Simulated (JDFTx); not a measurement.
## Electronic-structure run, with input and output: HgTe

System: HgTe (2 atoms in the cell).
Method: Kohn-Sham DFT of a periodic cell, PBEsol, PseudoDojo-SR-PBEsol-0.4.1-standard, no spin polarisation (JDFTx 1.7.0 (patched build)).

The structure derives from an entry of the Crystallography Open Database.

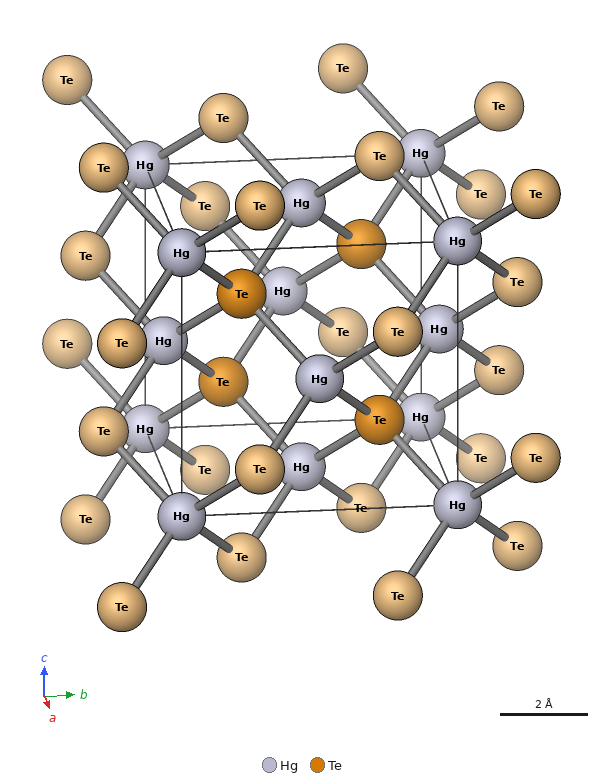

The structure as given in the input (ball-and-stick view of the cell 4 times as large as that of the calculation, set on its symmetry axes, seen at an oblique angle; neighbours outside the cell are drawn fainter). An atom can appear more than once, as a periodic image.

### Key numbers

```tsv
quantity	value
outcome	converged
space group (tolerance 0.01 Å)	F-43m (216)
electrons treated	36
Fermi energy	9.034 eV
gap on the band path	0.00 eV
hardware	1 thread of AMD EPYC (Zen 5), 32 GiB of memory available, shared host
wall time	35 s
peak memory	0.21 GiB
```

Spin–orbit coupling is left out, which matters for Hg.

### The input
```
lattice \
    0.0000000000     3.2145000000     3.2145000000 \
    3.2145000000     0.0000000000     3.2145000000 \
    3.2145000000     3.2145000000     0.0000000000
latt-scale 1.889726124626 1.889726124626 1.889726124626
coords-type Lattice
ion Hg     0.0000000000     0.0000000000     0.0000000000 1
ion Te     0.7500000000     0.7500000000     0.7500000000 1

ion-species pseudo/Hg.upf
ion-species pseudo/Te.upf
elec-cutoff 40 320
elec-ex-corr gga-PBEsol
elec-smearing Fermi 0.0018374661
elec-n-bands 25
electronic-minimize nIterations 30 energyDiffThreshold 1e-06
davidson-band-ratio 1.3
forces-output-coords Cartesian
include path.kpoints
symmetries none
fix-electron-density run.$VAR

dump-name bands.$VAR
dump End Ecomponents EigStats BandEigs Kpoints Forces
```

### File path.kpoints
```
kpoint +0.0000000000 +0.0000000000 +0.0000000000 0.020000000000
kpoint +0.0714285714 +0.0000000000 +0.0714285714 0.020000000000
kpoint +0.1428571429 +0.0000000000 +0.1428571429 0.020000000000
kpoint +0.2142857143 +0.0000000000 +0.2142857143 0.020000000000
kpoint +0.2857142857 +0.0000000000 +0.2857142857 0.020000000000
kpoint +0.3571428571 +0.0000000000 +0.3571428571 0.020000000000
kpoint +0.4285714286 +0.0000000000 +0.4285714286 0.020000000000
kpoint +0.5000000000 +0.0000000000 +0.5000000000 0.020000000000
kpoint +0.5000000000 +0.0833333333 +0.5833333333 0.020000000000
kpoint +0.5000000000 +0.1666666667 +0.6666666667 0.020000000000
kpoint +0.5000000000 +0.2500000000 +0.7500000000 0.020000000000
kpoint +0.4375000000 +0.3125000000 +0.7500000000 0.020000000000
kpoint +0.3750000000 +0.3750000000 +0.7500000000 0.020000000000
kpoint +0.3281250000 +0.3281250000 +0.6562500000 0.020000000000
kpoint +0.2812500000 +0.2812500000 +0.5625000000 0.020000000000
kpoint +0.2343750000 +0.2343750000 +0.4687500000 0.020000000000
kpoint +0.1875000000 +0.1875000000 +0.3750000000 0.020000000000
kpoint +0.1406250000 +0.1406250000 +0.2812500000 0.020000000000
kpoint +0.0937500000 +0.0937500000 +0.1875000000 0.020000000000
kpoint +0.0468750000 +0.0468750000 +0.0937500000 0.020000000000
kpoint +0.0000000000 +0.0000000000 +0.0000000000 0.020000000000
kpoint +0.0833333333 +0.0833333333 +0.0833333333 0.020000000000
kpoint +0.1666666667 +0.1666666667 +0.1666666667 0.020000000000
kpoint +0.2500000000 +0.2500000000 +0.2500000000 0.020000000000
kpoint +0.3333333333 +0.3333333333 +0.3333333333 0.020000000000
kpoint +0.4166666667 +0.4166666667 +0.4166666667 0.020000000000
kpoint +0.5000000000 +0.5000000000 +0.5000000000 0.020000000000
kpoint +0.5250000000 +0.4500000000 +0.5250000000 0.020000000000
kpoint +0.5500000000 +0.4000000000 +0.5500000000 0.020000000000
kpoint +0.5750000000 +0.3500000000 +0.5750000000 0.020000000000
kpoint +0.6000000000 +0.3000000000 +0.6000000000 0.020000000000
kpoint +0.6250000000 +0.2500000000 +0.6250000000 0.020000000000
kpoint +0.5625000000 +0.2500000000 +0.6875000000 0.020000000000
kpoint +0.5000000000 +0.2500000000 +0.7500000000 0.020000000000
kpoint +0.5000000000 +0.2916666667 +0.7083333333 0.020000000000
kpoint +0.5000000000 +0.3333333333 +0.6666666667 0.020000000000
kpoint +0.5000000000 +0.3750000000 +0.6250000000 0.020000000000
kpoint +0.5000000000 +0.4166666667 +0.5833333333 0.020000000000
kpoint +0.5000000000 +0.4583333333 +0.5416666667 0.020000000000
kpoint +0.5000000000 +0.5000000000 +0.5000000000 0.020000000000
kpoint +0.4791666667 +0.4791666667 +0.5416666667 0.020000000000
kpoint +0.4583333333 +0.4583333333 +0.5833333333 0.020000000000
kpoint +0.4375000000 +0.4375000000 +0.6250000000 0.020000000000
kpoint +0.4166666667 +0.4166666667 +0.6666666667 0.020000000000
kpoint +0.3958333333 +0.3958333333 +0.7083333333 0.020000000000
kpoint +0.3750000000 +0.3750000000 +0.7500000000 0.020000000000
kpoint +0.6250000000 +0.2500000000 +0.6250000000 0.020000000000
kpoint +0.5833333333 +0.1666666667 +0.5833333333 0.020000000000
kpoint +0.5416666667 +0.0833333333 +0.5416666667 0.020000000000
kpoint +0.5000000000 +0.0000000000 +0.5000000000 0.020000000000
```

Launched with:
```bash
jdftx -c 1 -i bands.in -o bands.out
```

### What the program printed
```
*************** JDFTx 1.7.0 (patched build) ***************

Input parsed successfully to the following command list (including defaults):
[... the input with its defaults ...]

---------- Initializing the Grid ----------
R =
[            0      6.07452      6.07452  ]
[      6.07452            0      6.07452  ]
[      6.07452      6.07452            0  ]
unit cell volume = 448.298
G =
[  -0.517175   0.517175   0.517175  ]
[   0.517175  -0.517175   0.517175  ]
[   0.517175   0.517175  -0.517175  ]
Minimum fftbox size, Smin = [  72  72  72  ]
Chosen fftbox size, S = [  72  72  72  ]

---------- Initializing tighter grid for wavefunction operations ----------
R =
[            0      6.07452      6.07452  ]
[      6.07452            0      6.07452  ]
[      6.07452      6.07452            0  ]
unit cell volume = 448.298
G =
[  -0.517175   0.517175   0.517175  ]
[   0.517175  -0.517175   0.517175  ]
[   0.517175   0.517175  -0.517175  ]
Minimum fftbox size, Smin = [  52  52  52  ]
Chosen fftbox size, S = [  54  54  54  ]

---------- Exchange Correlation functional ----------
Initalized PBEsol GGA exchange.
Initalized PBEsol GGA correlation.

---------- Setting up pseudopotentials ----------
Width of ionic core gaussian charges (only for fluid interactions / plotting) set to 0

Reading pseudopotential file 'pseudo/Hg.upf':
  'Hg' pseudopotential, 'PBESOL' functional
  Generated using ONCVPSP code by D. R. Hamann
  20 valence electrons, 4 orbitals, 7 projectors, 1001 radial grid points, with lMax = 3
    5S    l: 0   occupation:  2.0   eigenvalue: -4.345523
    5P    l: 1   occupation:  6.0   eigenvalue: -2.445050
    5D    l: 2   occupation: 10.0   eigenvalue: -0.363070
    6S    l: 0   occupation:  2.0   eigenvalue: -0.252345
  Core radius for overlap checks: 1.57 bohrs.

Reading pseudopotential file 'pseudo/Te.upf':
  'Te' pseudopotential, 'PBESOL' functional
  Generated using ONCVPSP code by D. R. Hamann
  16 valence electrons, 3 orbitals, 6 projectors, 1001 radial grid points, with lMax = 2
    4D    l: 2   occupation: 10.0   eigenvalue: -1.528329
    5S    l: 0   occupation:  2.0   eigenvalue: -0.556831
    5P    l: 1   occupation:  4.0   eigenvalue: -0.219319
  Core radius for overlap checks: 2.04 bohrs.

Initialized 2 species with 2 total atoms.

Folded 50 k-points by 1x1x1 to 50 k-points.

---------- Setting up k-points, bands, fillings ----------
No reducable k-points.
Computing the number of bands and number of electrons
Calculating initial fillings.
nElectrons:  36.000000   nBands: 25   nStates: 50

----- Setting up reduced wavefunction bases (one per k-point) -----
average nbasis = 5422.740 , ideal nbasis = 5416.901

---------- Setting up ewald sum ----------
Optimum gaussian width for ewald sums = 2.758944 bohr.
Real space sum over 1331 unit cells with max indices [  5  5  5  ]
Reciprocal space sum over 2197 terms with max indices [  6  6  6  ]

---------- Allocating electronic variables ----------
Reading n from file 'run.n' ... done
Initializing wave functions:  linear combination of atomic orbitals
Note: number of bands (25) exceeds available atomic orbitals (19)

----------- Band structure minimization -------------
Minimization will be done independently for each quantum number.

---- Minimization of quantum number:     0  [ +0.0000000 +0.0000000 +0.0000000 ]  0.040000000 ----
BandDavidson: Iter:   0  Eband: -0.360943564005041
BandDavidson: Iter:   1  Eband: -0.397602370870572  dEband: -3.665881e-02
BandDavidson: Iter:   2  Eband: -0.403793177418736  dEband: -6.190807e-03
BandDavidson: Iter:   3  Eband: -0.404412762045623  dEband: -6.195846e-04
[... 641 lines of inner loops ...]
BandDavidson: Iter:   9  Eband: -0.394982003074605  dEband: -1.819633e-06
BandDavidson: Iter:  10  Eband: -0.394982760289922  dEband: -7.572153e-07
BandDavidson: Converged (dEband<1.000000e-06)
	FillingsUpdate:  mu: +0.332299273  nElectrons: 36.000000
WARNING: these k-points are no uniform mesh, so that mu and the fillings of partly filled bands are only those of these points: take mu from the calculation that made the density or potential.

Dumping 'bands.eigStats' ...
	eMin: -3.903316 at state 0 ( [ +0.000000 +0.000000 +0.000000 ] spin 0 )
	HOMO: +0.330519 at state 20 ( [ +0.000000 +0.000000 +0.000000 ] spin 0 )
	mu  : +0.332299
	LUMO: +0.346041 at state 19 ( [ +0.046875 +0.046875 +0.093750 ] spin 0 )
	eMax: +0.775092 at state 6 ( [ +0.428571 +0.000000 +0.428571 ] spin 0 )
	HOMO-LUMO gap: +0.015522
	Optical gap  : +0.016789 at state 19 ( [ +0.046875 +0.046875 +0.093750 ] spin 0 )
Done!
```
